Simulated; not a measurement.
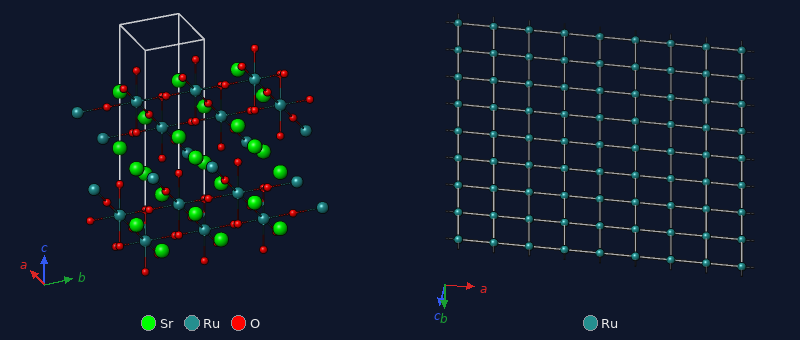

Left: the structure. Right: its underlying net. Nodes are coloured by element. One layer is drawn. Edges to nodes outside the piece are drawn as stubs.

Sr₂RuO₄ (space group I4/mmm, No. 139). Coordinates: the input geometry of an electronic-structure calculation (not necessarily at equilibrium).

Bonds are taken as O–Ru below 2.3 Å; Sr is left out of the net, as the electropositive filling of the structure. Atoms with one bond or none are removed and atoms with two bonds are replaced by edges, until no such atom is left.

The result is a uninodal 4-connected, two-periodic (layers) net: Ru is a 4-connected node. O(4c) becomes part of the edges. O(4e) drops out. It is the sql net, known from the square lattice. The layers lie parallel to (001).

```tsv
node	links	point symbol	coordination sequence
Ru	4	4⁴·6²	4 8 12 16 20 24 28 32
```

The run behind this (7 atoms in its input) took 17 s (wall time) on 2 threads (processor not recorded). The program was a development build.
